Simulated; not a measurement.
A periodic structure is given below.

```
Zr Al
1.0
     4.39170    0.00000    0.00000
     0.00000    4.39170    0.00000
     0.00000    0.00000    4.39170
Zr Al
3 1
Direct
  0.00000 0.50000 0.50000
  0.50000 0.00000 0.50000
  0.50000 0.50000 0.00000
  0.00000 0.00000 0.00000
```

Q: What would you see if this were drawn?

A: The material is Zr3Al. Space group: Pm-3m (No. 221). Lattice: primitive cubic. This arrangement goes by the name Cu₃Au (L1₂) type. With Z = 1, the cell contains 3 Zr, 1 Al. Around each Zr lie eight Zr and four Al in a cuboctahedral arrangement (3.11 Å to Zr, 3.11 Å to Al). Al is coordinated by twelve Zr in a cuboctahedral arrangement at 3.11 Å. The bonds build a three-dimensional framework.

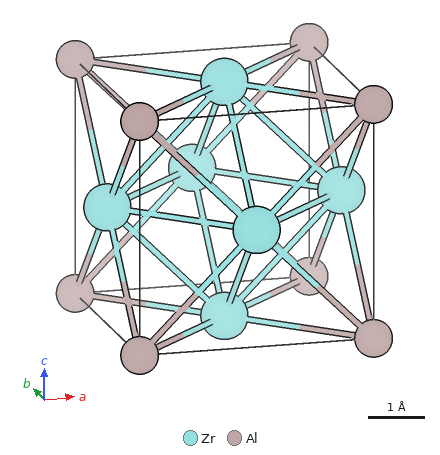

Crystal structure, ball-and-stick style, seen slightly off an axis. The box is the conventional unit cell; atoms on or close to its faces, edges and corners are drawn wherever they repeat.

The structure comes from a structure as deposited in the Crystallography Open Database. Earlier steps of the study may have refined or changed the cell and positions. The program was used for an electronic-structure calculation on it.

At this level of theory the cell isn't at rest (stretched, at -6 GPa), so its distances can differ from those at equilibrium, the more so the softer the solid.

Run time: the LDA single point behind this (4 atoms in its input) needed 3 s of wall time on one thread (processor not recorded). Launch command: `dft run input.yaml --threads 1 --pin off --max-ram 1331MiB --backend cpu --events-out ev --progress --plain --runs-dir out`. The program was a development build.
